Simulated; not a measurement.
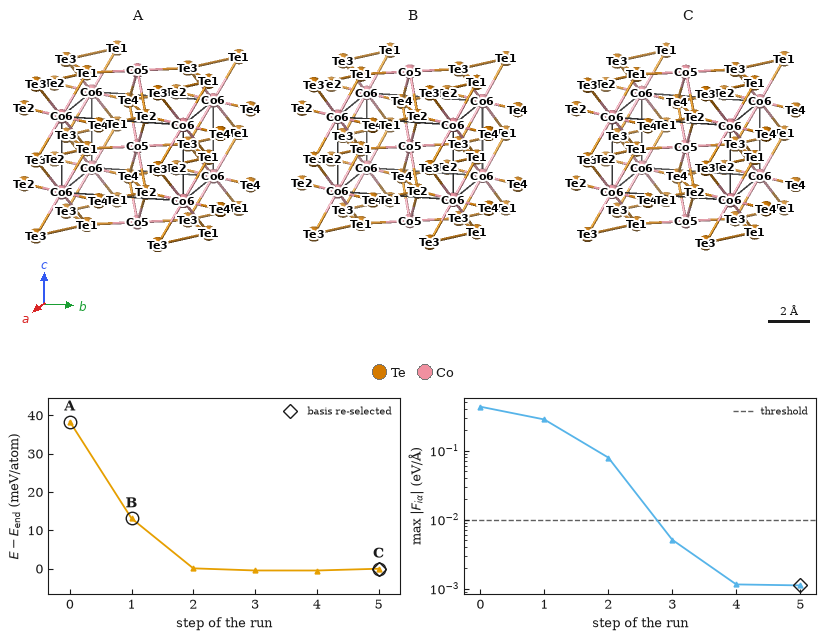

Frames of a relaxation of solid CoTe2 (set up in Pnnm), marked on the history of the run. The picture is a ball-and-stick view of the cell of the calculation, seen slightly off an axis.

The run lets cell and atoms move.

These are results of Kohn-Sham DFT of a periodic cell, PBEsol with D3(BJ), built-in PAW, not measurements.

Input file:
```yaml
crystal:
  lattice:
    - [5.301, 0.0, 0.0]
    - [0.0, 6.298, 0.0]
    - [0.0, 0.0, 3.882]
  atoms:
    - { symbol: Te, position: [0.72, 0.14, 0.5] }
    - { symbol: Te, position: [0.78, 0.64, 0.0] }
    - { symbol: Te, position: [0.28, 0.86, 0.5] }
    - { symbol: Te, position: [0.22, 0.36, 0.0] }
    - { symbol: Co, position: [0.5, 0.5, 0.5], spin: 2.0 }
    - { symbol: Co, position: [0.0, 0.0, 0.0], spin: 2.0 }
hamiltonian:
  xc: pbesol
  pseudopotentials: { kind: paw }
  dispersion: d3bj
magnetization:
  spin_polarized: true
kpoints:
  mp_grid: { grid: [5, 4, 7] }
scf:
  occupations: { method: fermi_dirac, width: 0.05 }
output:
  forces: true
  stress: true
  write_density: true
  write_potential: true
  elf: true
  volumetric_format: npy
relax:
  f_tol: 0.01
  max_steps: 40
  cell: { stress_tol: 0.05 }
```

Command:
```bash
dft run input.yaml --threads 2 --pin off --max-ram 5632MiB --backend cpu --events-out ev --progress --plain --runs-dir out
```

What happens along the run?

The largest moves relative to the cell, 0.047 Å, are those of Te1, Te2, Te3 and Te4. Te2 goes along −a. Co stays in place. The volume changes by −6.5 %, with a 5.301 → 5.196 Å (−2.0 %), b 6.298 → 6.114 Å (−2.9 %), c 3.882 → 3.815 Å (−1.7 %). Near-neighbour distances that change, for instance: Te1–Te3 3.453 → 3.296 Å, Te1–Co6 2.598 → 2.521 Å, Te1–Co5 2.550 → 2.502 Å, Te1–Te3 (another image) 2.924 → 2.932 Å. Bond angles that change, for instance: Te1–Te3–Co5 99.9° → 97.3°. The space group stays Pnnm (No. 58). Over 4 accepted moves (5 points after the start) the energy falls by 38.4 meV per atom. Largest force component: 0.43 eV/Å at the start, 0.0011 eV/Å at the end. The pressure goes from −6.43 to −0.01 GPa. At 1 point the geometry stayed and the basis and grid were re-selected for the new cell (energy shift of 0.5 meV per atom at most each time). The program noted that the starting moments weren't kept. From step 0 to 1: Te atoms move most (0.07 Å), volume −9.5 %, energy −25.3 meV per atom. From step 1 to 5: Te atoms move most (0.03 Å), volume +3.4 %, energy −13.1 meV per atom.

The PBEsol+D3(BJ) cell relaxation behind this (6 atoms in its input) needed 2.3 min of wall time on 2 threads of Arm Neoverse V2, with a peak memory of 0.72 GiB. The host was shared, so the time is rough. The program was a development build.
